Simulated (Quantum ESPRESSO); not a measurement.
System: ZrSe₂, space group P-3m1 (No. 164).

Input of the run:
```
&CONTROL
  calculation = 'scf'
  prefix = 'pwscf'
  outdir = './tmp'
  pseudo_dir = './pseudo'
  tprnfor = .true.
  tstress = .true.
  disk_io = 'nowf'
/
&SYSTEM
  ibrav = 0
  nat = 3
  ntyp = 2
  ecutwfc = 86
  nbnd = 31
  occupations = 'smearing'
  smearing = 'fd'
  degauss = 0.00367493
/
&ELECTRONS
  conv_thr = 6d-10
  electron_maxstep = 120
  mixing_beta = 0.5
/
ATOMIC_SPECIES
Zr    91.2240 Zr.upf
Se    78.9710 Se.upf
CELL_PARAMETERS angstrom
   3.7980000000    0.0000000000    0.0000000000
  -1.8990000000    3.2891644836    0.0000000000
   0.0000000000    0.0000000000    6.1920000000
ATOMIC_POSITIONS crystal
Zr     0.0000000000    0.0000000000    0.0000000000
Se     0.6666666667    0.3333333333    0.7500000000
Se     0.3333333333    0.6666666667    0.2500000000
K_POINTS automatic
8 8 5 0 0 0
```

Command:
```bash
OMP_NUM_THREADS=1 pw.x -in pw.in > pw.out
```

How it was computed, with Quantum ESPRESSO 7.5: plane-wave DFT, no spin polarisation; energies at scaled volumes of the given cell, shape and fractions fixed, counted from the fit's minimum, third-order Birch-Murnaghan fit. Level: PBEsol.

| setting | value |
| --- | --- |
| k mesh | 8×8×5 |
| occupations | Fermi–Dirac |
| smearing width | 0.05 eV |
| potentials | PseudoDojo 0.4.1 SR PBEsol standard |
| wave cutoff | 1170 eV |
| density cutoff | 4680 eV |

What does the calculation give for the energy and pressure against volume? The volume takes the values 24.24, 24.75, 25.27, 25.78, 26.30, 26.82, 27.33 Å³/atom.

A third-order Birch–Murnaghan fit gives V0 = 25.40 Å³/atom, B0 = 81.4 GPa and B′ = 4.1. The energy is 14.73 meV/atom at volume 24.24 Å³/atom and 32.79 meV/atom at 27.33 Å³/atom; the lowest computed point is at volume 25.27 Å³/atom (0.18 meV/atom), in a single well. The pressure falls from 4.20 GPa at volume 24.24 Å³/atom to −5.13 GPa at 27.33 Å³/atom, and changes sign near 25.41 Å³/atom.

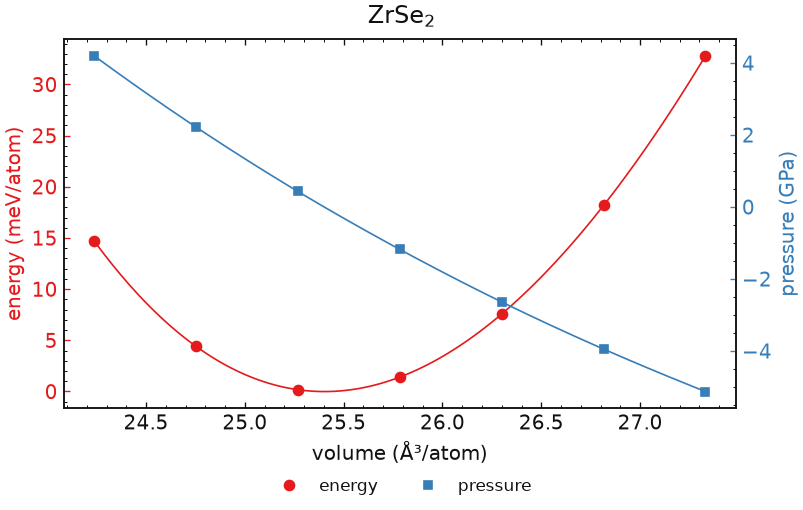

Caveats: the atomic fractions, and in a volume scan the shape, are frozen while scaling, which makes layered, chain and framework solids too stiff.

Time and hardware: the PBEsol equation of state behind this (3 atoms in its input) took 14 min on one thread of Arm Neoverse V2. The host was shared with other jobs.
